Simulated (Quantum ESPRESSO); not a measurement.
# Single-point calculation of BaO (part 1 of 2)

BaO (Fm-3m, 2 atoms in the cell), computed with Kohn-Sham DFT of a periodic cell, PBEsol, GBRV 1.5 PBEsol, no spin polarisation (Quantum ESPRESSO 7.5).

The structure derives from an entry of the Crystallography Open Database.

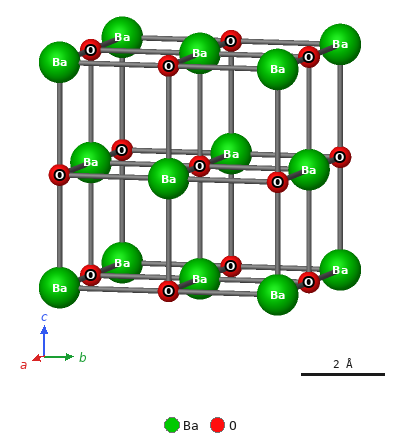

The input geometry (ball-and-stick view of the cell 4 times as large as that of the calculation, set on its symmetry axes, seen slightly off an axis). Near neighbours in the crystal (not all of them lie inside the picture): Ba has 6 O at 2.75 Å; O has 6 Ba at 2.75 Å.

Input file:
```
&CONTROL
  calculation = 'scf'
  prefix = 'pwscf'
  outdir = './tmp'
  pseudo_dir = './pseudo'
  tprnfor = .true.
  tstress = .true.
  disk_io = 'low'
/
&SYSTEM
  ibrav = 0
  nat = 2
  ntyp = 2
  ecutwfc = 45
  ecutrho = 360
  nbnd = 14
  occupations = 'smearing'
  smearing = 'fd'
  degauss = 0.00367493
/
&ELECTRONS
  conv_thr = 4d-10
  electron_maxstep = 120
  mixing_beta = 0.5
/
ATOMIC_SPECIES
Ba   137.3270 ba_pbesol_v1.uspp.F.UPF
O     15.9990 o_pbesol_v1.2.uspp.F.UPF
CELL_PARAMETERS angstrom
   0.0000000000    2.7500000000    2.7500000000
   2.7500000000    0.0000000000    2.7500000000
   2.7500000000    2.7500000000    0.0000000000
ATOMIC_POSITIONS crystal
Ba     0.0000000000    0.0000000000    0.0000000000
O      0.5000000000    0.5000000000    0.5000000000
K_POINTS automatic
8 8 8 0 0 0
```

File pp_density.in:
```
&INPUTPP
  prefix = 'pwscf'
  outdir = './tmp'
  filplot = 'density.dat'
  plot_num = 0
/
&PLOT
  nfile = 1
  filepp(1) = 'density.dat'
  iflag = 3
  output_format = 6
  fileout = 'density.cube'
/
```

File pp_potential.in:
```
&INPUTPP
  prefix = 'pwscf'
  outdir = './tmp'
  filplot = 'potential.dat'
  plot_num = 11
/
&PLOT
  nfile = 1
  filepp(1) = 'potential.dat'
  iflag = 3
  output_format = 6
  fileout = 'potential.cube'
/
```

Run on 2 threads of Arm Neoverse V2, 24 GiB of memory available, shared host.

Launched with:
```bash
OMP_NUM_THREADS=1 mpirun -n 2 pw.x -nk 2 -in pw.in > pw.out
OMP_NUM_THREADS=1 mpirun -n 1 pp.x -in pp_density.in > pp_density.out
OMP_NUM_THREADS=1 mpirun -n 1 pp.x -in pp_potential.in > pp_potential.out
```

The program's output:
```
This program is part of the open-source Quantum ESPRESSO suite
     for quantum simulation of materials; please cite
         "P. Giannozzi et al., J. Phys.:Condens. Matter 21 395502 (2009);
         "P. Giannozzi et al., J. Phys.:Condens. Matter 29 465901 (2017);
         "P. Giannozzi et al., J. Chem. Phys. 152 154105 (2020);
          URL
     in publications or presentations arising from this work. More details at

     Message from routine setup:
     using ibrav=0 with symmetry is DISCOURAGED, use correct ibrav instead

     K-points division:     npool     =       2
     Subspace diagonalization in iterative solution of the eigenvalue problem:
     a serial algorithm will be used

     G-vector sticks info
     --------------------
     sticks:   dense  smooth     PW     G-vecs:    dense   smooth      PW
     Sum        1345     673    211                32455    11575    1989

     Using Slab Decomposition

     bravais-lattice index     =            0
     lattice parameter (alat)  =       7.3493  a.u.
     unit-cell volume          =     280.6885 (a.u.)^3
     number of atoms/cell      =            2
     number of atomic types    =            2
     number of electrons       =        16.00
     number of Kohn-Sham states=           14
     kinetic-energy cutoff     =      45.0000  Ry
     charge density cutoff     =     360.0000  Ry
     scf convergence threshold =      4.0E-10
     mixing beta               =       0.5000
     number of iterations used =            8  plain     mixing
     Exchange-correlation= SLA  PW   PSX  PSC
                           (   1   4  10   8   0   0   0)

     celldm(1)=   7.349310  celldm(2)=   0.000000  celldm(3)=   0.000000
     celldm(4)=   0.000000  celldm(5)=   0.000000  celldm(6)=   0.000000

     crystal axes: (cart. coord. in units of alat)
               a(1) = (   0.000000   0.707107   0.707107 )
               a(2) = (   0.707107   0.000000   0.707107 )
               a(3) = (   0.707107   0.707107   0.000000 )

     reciprocal axes: (cart. coord. in units 2 pi/alat)
               b(1) = ( -0.707107  0.707107  0.707107 )
               b(2) = (  0.707107 -0.707107  0.707107 )
               b(3) = (  0.707107  0.707107 -0.707107 )

     PseudoPot. # 1 for Ba read from file:
     ba_pbesol_v1.uspp.F.UPF
     Pseudo is Ultrasoft + core correction, Zval = 10.0
     Generated by new atomic code, or converted to UPF format
     Using radial grid of  907 points,  7 beta functions with:
                l(1) =   0
                l(2) =   0
                l(3) =   1
                l(4) =   1
                l(5) =   2
                l(6) =   2
                l(7) =   3
     Q(r) pseudized with  6 coefficients,  rinner =    1.700   1.700   1.700
                                                       1.700   1.700   1.700
                                                       1.700

     PseudoPot. # 2 for O  read from file:
     o_pbesol_v1.2.uspp.F.UPF
     Pseudo is Ultrasoft + core correction, Zval =  6.0
     Generated by new atomic code, or converted to UPF format
     Using radial grid of  737 points,  5 beta functions with:
                l(1) =   0
                l(2) =   0
                l(3) =   1
                l(4) =   1
                l(5) =   2
     Q(r) pseudized with  8 coefficients,  rinner =    0.900   0.900   0.900
                                                       0.900   0.900

     atomic species   valence    mass     pseudopotential
     Ba               10.00   137.32700     Ba( 1.00)
     O                 6.00    15.99900     O ( 1.00)

     48 Sym. Ops., with inversion, found

   Cartesian axes

     site n.     atom                  positions (alat units)
         1        Ba     tau(   1) = (   0.0000000   0.0000000   0.0000000  )
         2        O      tau(   2) = (   0.7071068   0.7071068   0.7071068  )

     number of k points=    29  Fermi-Dirac smearing, width (Ry)=  0.0037
                       cart. coord. in units 2pi/alat
        k(    1) = (   0.0000000   0.0000000   0.0000000), wk =   0.0039062
        k(    2) = (   0.0883883   0.0883883  -0.0883883), wk =   0.0312500
        k(    3) = (   0.1767767   0.1767767  -0.1767767), wk =   0.0312500
        k(    4) = (   0.2651650   0.2651650  -0.2651650), wk =   0.0312500
        k(    5) = (  -0.3535534  -0.3535534   0.3535534), wk =   0.0156250
        k(    6) = (   0.1767767   0.0000000   0.0000000), wk =   0.0234375
        k(    7) = (   0.2651650   0.0883883  -0.0883883), wk =   0.0937500
        k(    8) = (   0.3535534   0.1767767  -0.1767767), wk =   0.0937500
        k(    9) = (  -0.2651650  -0.4419417   0.4419417), wk =   0.0937500
        k(   10) = (  -0.1767767  -0.3535534   0.3535534), wk =   0.0937500
        k(   11) = (  -0.0883883  -0.2651650   0.2651650), wk =   0.0937500
        k(   12) = (   0.0000000  -0.1767767   0.1767767), wk =   0.0468750
        k(   13) = (   0.3535534   0.0000000   0.0000000), wk =   0.0234375
        k(   14) = (   0.4419417   0.0883883  -0.0883883), wk =   0.0937500
        k(   15) = (  -0.1767767  -0.5303301   0.5303301), wk =   0.0937500
        k(   16) = (  -0.0883883  -0.4419417   0.4419417), wk =   0.0937500
        k(   17) = (   0.0000000  -0.3535534   0.3535534), wk =   0.0468750
        k(   18) = (   0.5303301  -0.0000000   0.0000000), wk =   0.0234375
        k(   19) = (  -0.0883883  -0.6187184   0.6187184), wk =   0.0937500
        k(   20) = (   0.0000000  -0.5303301   0.5303301), wk =   0.0468750
        k(   21) = (  -0.7071068   0.0000000   0.0000000), wk =   0.0117188
        k(   22) = (   0.3535534   0.1767767   0.0000000), wk =   0.0937500
        k(   23) = (  -0.2651650  -0.4419417   0.6187184), wk =   0.1875000
        k(   24) = (  -0.1767767  -0.3535534   0.5303301), wk =   0.0937500
        k(   25) = (  -0.1767767  -0.5303301   0.7071068), wk =   0.0937500
        k(   26) = (  -0.0883883  -0.4419417   0.6187184), wk =   0.1875000
        k(   27) = (   0.0000000  -0.3535534   0.5303301), wk =   0.0937500
        k(   28) = (  -0.7071068   0.1767767  -0.0000000), wk =   0.0468750
        k(   29) = (  -0.7071068   0.3535534   0.0000000), wk =   0.0234375

     Dense  grid:    32455 G-vectors     FFT dimensions: (  45,  45,  45)

     Smooth grid:    11575 G-vectors     FFT dimensions: (  32,  32,  32)

     Initial potential from superposition of free atoms

     starting charge      15.9862, renormalised to      16.0000

     negative rho (up, down):  9.532E-02 0.000E+00
     Starting wfcs are   17 randomized atomic wfcs

     Self-consistent Calculation

     iteration #  1     ecut=    45.00 Ry     beta= 0.50
     Davidson diagonalization with overlap
     ethr =  1.00E-02,  avg # of iterations =  3.9

     negative rho (up, down):  9.202E-02 0.000E+00

     total energy              =    -102.35462204 Ry
     estimated scf accuracy    <       0.68305773 Ry

     iteration #  2     ecut=    45.00 Ry     beta= 0.50
     Davidson diagonalization with overlap
     ethr =  4.27E-03,  avg # of iterations =  2.0

     negative rho (up, down):  9.021E-02 0.000E+00

     total energy              =    -102.45903469 Ry
     estimated scf accuracy    <       0.91343339 Ry

     iteration #  3     ecut=    45.00 Ry     beta= 0.50
     Davidson diagonalization with overlap
     ethr =  4.27E-03,  avg # of iterations =  2.0

     negative rho (up, down):  8.529E-02 0.000E+00

     total energy              =    -102.62207429 Ry
     estimated scf accuracy    <       0.02086946 Ry

     iteration #  4     ecut=    45.00 Ry     beta= 0.50
     Davidson diagonalization with overlap
     ethr =  1.30E-04,  avg # of iterations =  4.8

     negative rho (up, down):  8.729E-02 0.000E+00

     total energy              =    -102.62454426 Ry
     estimated scf accuracy    <       0.05680827 Ry

     iteration #  5     ecut=    45.00 Ry     beta= 0.50
     Davidson diagonalization with overlap
     ethr =  1.30E-04,  avg # of iterations =  2.0

     negative rho (up, down):  8.747E-02 0.000E+00

     total energy              =    -102.63051270 Ry
     estimated scf accuracy    <       0.00092208 Ry

     iteration #  6     ecut=    45.00 Ry     beta= 0.50
     Davidson diagonalization with overlap
     ethr =  5.76E-06,  avg # of iterations =  4.6

     negative rho (up, down):  8.737E-02 0.000E+00

     total energy              =    -102.63064538 Ry
     estimated scf accuracy    <       0.00002529 Ry

     iteration #  7     ecut=    45.00 Ry     beta= 0.50
     Davidson diagonalization with overlap
     ethr =  1.58E-07,  avg # of iterations =  2.8

     negative rho (up, down):  8.744E-02 0.000E+00

     total energy              =    -102.63061807 Ry
     estimated scf accuracy    <       0.00010336 Ry

     iteration #  8     ecut=    45.00 Ry     beta= 0.50
     Davidson diagonalization with overlap
     ethr =  1.58E-07,  avg # of iterations =  2.0

     negative rho (up, down):  8.745E-02 0.000E+00

     total energy              =    -102.63062973 Ry
     estimated scf accuracy    <       0.00000093 Ry

     iteration #  9     ecut=    45.00 Ry     beta= 0.50
     Davidson diagonalization with overlap
     ethr =  5.83E-09,  avg # of iterations =  2.1

     negative rho (up, down):  8.745E-02 0.000E+00

     total energy              =    -102.63063005 Ry
     estimated scf accuracy    <       0.00000007 Ry

     iteration # 10     ecut=    45.00 Ry     beta= 0.50
     Davidson diagonalization with overlap
     ethr =  4.23E-10,  avg # of iterations =  1.2

     negative rho (up, down):  8.746E-02 0.000E+00

     total energy              =    -102.63063007 Ry
     estimated scf accuracy    <       0.00000007 Ry

     iteration # 11     ecut=    45.00 Ry     beta= 0.50
     Davidson diagonalization with overlap
     ethr =  4.23E-10,  avg # of iterations =  1.4

     negative rho (up, down):  8.745E-02 0.000E+00

     total energy              =    -102.63062999 Ry
     estimated scf accuracy    <       0.00000020 Ry

     iteration # 12     ecut=    45.00 Ry     beta= 0.50
     Davidson diagonalization with overlap
     ethr =  4.23E-10,  avg # of iterations =  2.0

     negative rho (up, down):  8.745E-02 0.000E+00

     total energy              =    -102.63063003 Ry
     estimated scf accuracy    <       0.00000001 Ry

     iteration # 13     ecut=    45.00 Ry     beta= 0.50
     Davidson diagonalization with overlap
     ethr =  8.37E-11,  avg # of iterations =  1.0

     negative rho (up, down):  8.745E-02 0.000E+00

     total energy              =    -102.63063003 Ry
     estimated scf accuracy    <       0.00000001 Ry

     iteration # 14     ecut=    45.00 Ry     beta= 0.50
     Davidson diagonalization with overlap
     ethr =  8.37E-11,  avg # of iterations =  1.0

     negative rho (up, down):  8.745E-02 0.000E+00

     total energy              =    -102.63063003 Ry
     estimated scf accuracy    <       0.00000002 Ry

     iteration # 15     ecut=    45.00 Ry     beta= 0.50
     Davidson diagonalization with overlap
     ethr =  8.37E-11,  avg # of iterations =  1.0

     negative rho (up, down):  8.745E-02 0.000E+00

     total energy              =    -102.63063003 Ry
     estimated scf accuracy    <          6.1E-10 Ry

     iteration # 16     ecut=    45.00 Ry     beta= 0.50
     Davidson diagonalization with overlap
     ethr =  3.83E-12,  avg # of iterations =  2.0

     negative rho (up, down):  8.745E-02 0.000E+00
```

Cost: the PBEsol single point behind this (2 atoms in its input) needed 14 s on 2 MPI ranks of Arm Neoverse V2. The machine was shared with other jobs.
